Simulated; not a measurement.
Zr₆Si₅IrO₂₄ (cell with a defect)

```cif
data_structure
_symmetry_space_group_name_H-M 'P 1'
_symmetry_Int_Tables_number 1
_cell_length_a 6.6775
_cell_length_b 6.6775
_cell_length_c 10.1946
_cell_angle_alpha 109.117
_cell_angle_beta 109.117
_cell_angle_gamma 90.000
_cell_volume 402.87
loop_
_atom_site_label
_atom_site_type_symbol
_atom_site_fract_x
_atom_site_fract_y
_atom_site_fract_z
_atom_site_occupancy
Zr1 Zr 0.99840 0.99642 0.98786 1
Zr2 Zr 0.33507 0.33679 0.67976 1
Zr3 Zr 0.66845 0.66557 0.33382 1
Zr4 Zr 0.25289 0.74577 0.50654 1
Zr5 Zr 0.59146 0.08039 0.16105 1
Zr6 Zr 0.91469 0.41793 0.83395 1
Ir1 Ir 0.18354 0.15660 0.33462 1
Si1 Si 0.50175 0.50191 0.00342 1
Si2 Si 0.83111 0.83165 0.66417 1
Si3 Si 0.74948 0.25029 0.50175 1
Si4 Si 0.08325 0.58331 0.16565 1
Si5 Si 0.42136 0.91377 0.83376 1
O1 O 0.88952 0.07571 0.78308 1
O2 O 0.21696 0.42175 0.48421 1
O3 O 0.56284 0.74469 0.12263 1
O4 O 0.98969 0.31091 0.62727 1
O5 O 0.32641 0.64288 0.28919 1
O6 O 0.66249 0.97176 0.95091 1
O7 O 0.62064 0.30909 0.61895 1
O8 O 0.96167 0.64191 0.28774 1
O9 O 0.29354 0.97008 0.94764 1
O10 O 0.22460 0.05044 0.48655 1
O11 O 0.56106 0.37709 0.12160 1
O12 O 0.89063 0.70708 0.78336 1
O13 O 0.58846 0.77084 0.54459 1
O14 O 0.91565 0.10886 0.18423 1
O15 O 0.25758 0.44349 0.88464 1
O16 O 0.69180 0.00702 0.37853 1
O17 O 0.02393 0.34196 0.04161 1
O18 O 0.36404 0.67255 0.71715 1
O19 O 0.69218 0.37152 0.37941 1
O20 O 0.02373 0.70901 0.04652 1
O21 O 0.36499 0.04068 0.71918 1
O22 O 0.28628 0.10005 0.18085 1
O23 O 0.62600 0.44201 0.88405 1
O24 O 0.95618 0.77268 0.54623 1
```

Spin-polarised.

Method: DFT PBE, scalar-relativistic, plane waves, PAW.

Core electrons are frozen (PAW), and the valence fields are smoothed inside the atomic spheres.

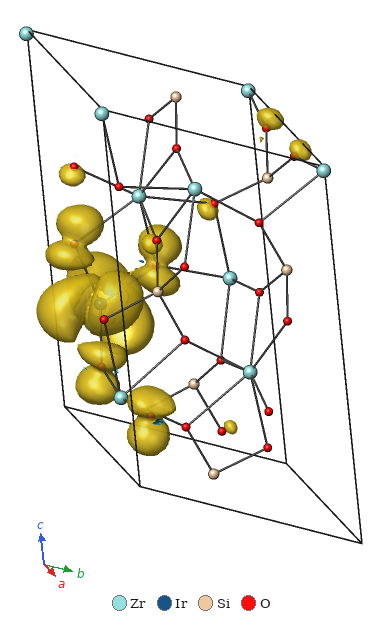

Figure 1. Isosurfaces of the spin density at +0.01 (yellow) and −0.01 e/Å³ (cyan), seen slightly off an axis. Sticks mark near contacts.

**Describe the spin distribution.**

The largest spin moments sit on Ir: +0.4 μB in one cell of 36 atoms, with smaller moments on other sites: O (up to +0.06 μB): with much of the spin spread outside that site. The cell of the calculation (36 atoms) carries 1.0 μB of net spin moment.

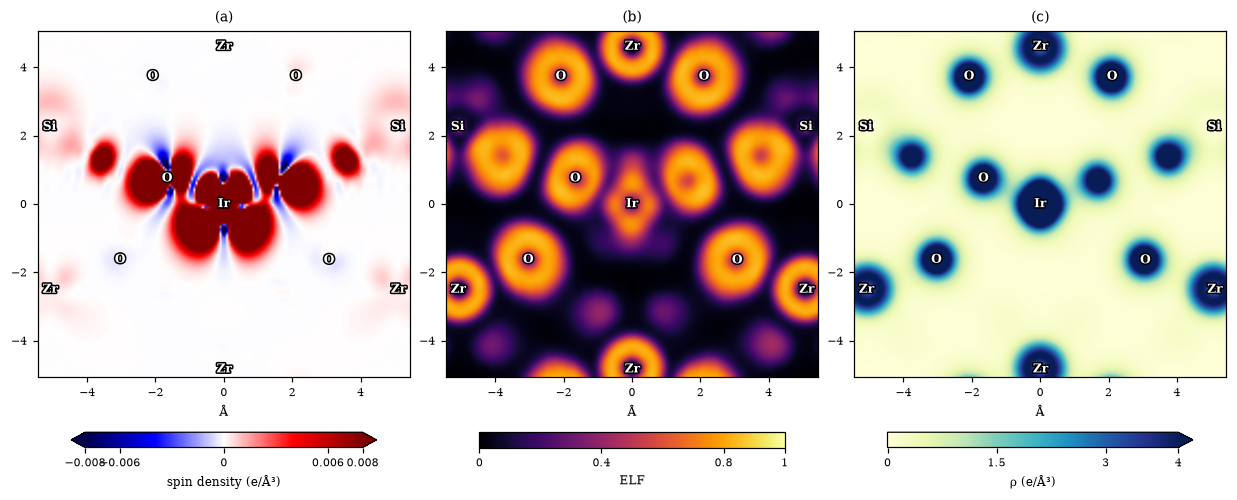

Figure 2. (a) magnetisation density (up minus down); (b) electron localisation function; (c) valence pseudo-density on the (110) plane of the calculation cell.

**What does the map show?**

- Atoms in the plane: Zr, Ir, Si and O.
- Atoms just off the plane (O, 0.3 Å away) can leave unmarked features too.
- Ir–O (1.84 Å): ρ is about 1.4 e/Å³ halfway; the ELF peaks at about 0.75 in the valence shell of O, 0.6 Å from its nucleus, and drops to about 0.30 between the two atoms: no shared electron pair shows on this line.
- Zr–O (2.23 Å): the density is about 0.5 e/Å³ at the midpoint; the ELF peaks at about 0.85 in the valence shell of O, 0.6 Å from its nucleus, and drops to about 0.20 between the two atoms: no shared electron pair shows on this line.
- Between the atoms the lowest density in this plane is 0.02 e/Å³.
- The features right at Zr and Ir lie inside the PAW spheres, where the map follows smoothed inner orbitals and isn't to be read closely.

**Does the calculation make it a metal, or give it a gap?**

It is gapped, with a Kohn–Sham gap of 0.62 eV at the computed k-points, an upper bound to the gap of this method.

Time and hardware: the PBE relaxation behind this (36 atoms in its input) needed 5.1 min (wall time) on 4 threads of Intel Xeon at 2.5 GHz (Skylake/Cascade Lake), with a peak memory of 2.2 GiB. Launch command: `dft run input.yaml --threads 4 --pin off --max-ram 10240MiB --backend cpu --events-out ev --progress --plain --runs-dir out`. The host was shared, so the time is rough. The program was a development build.
